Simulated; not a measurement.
This input was run:

```
crystal:
  lattice:
    - [3.5349794076, 0.0, 0.0]
    - [-1.7674897038, 3.0613819688, 0.0]
    - [0.0, 0.0, 17.3212538788]
  atoms:
    - { symbol: Te, position: [0.3333333333, 0.6666666667, 0.896109717] }
    - { symbol: Te, position: [0.3333333333, 0.6666666667, 0.103890283] }
    - { symbol: W, position: [0.0, 0.0, 0.0] }
kpoints:
  mp_grid: { grid: [6, 6, 2] }
hamiltonian:
  xc: pbe
scf:
  occupations: { method: fixed }
  n_extra_bands: 4
output:
  forces: true
  stress: true
  eigenvalues: true
```

Launched with:
```bash
dft run input.yaml --threads 4 --pin off --max-ram 4608MiB --backend cpu --events-out ev --progress --plain --runs-dir out
```

What will the density of states look like?

There is a gap; over the k points computed it is 1.09 eV (direct among those points). Within the window shown, the tallest peak of the filled states lies 1.6 eV under the valence-band top, at about 4.5 states per eV and cell.

The atoms aren't at rest in this cell (largest force 0.4 eV/Å), so the relaxed material can differ. Spin-orbit coupling is left out, which matters for W and Te.

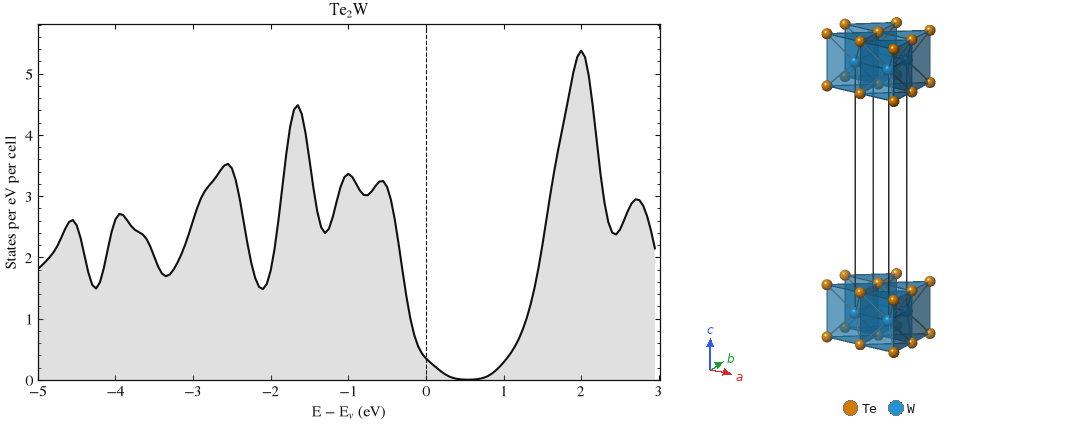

Density of states, beside the structure. Energies are counted from the top of the valence band. The curve is built from the levels of the k mesh with Gaussians 0.4 eV wide, which also blur the band edges.

Timing: the PBE single point behind this (3 atoms in its input) took 2.5 s (wall time) on 4 threads of Arm Neoverse N1. The host was shared, and the program was a development build.
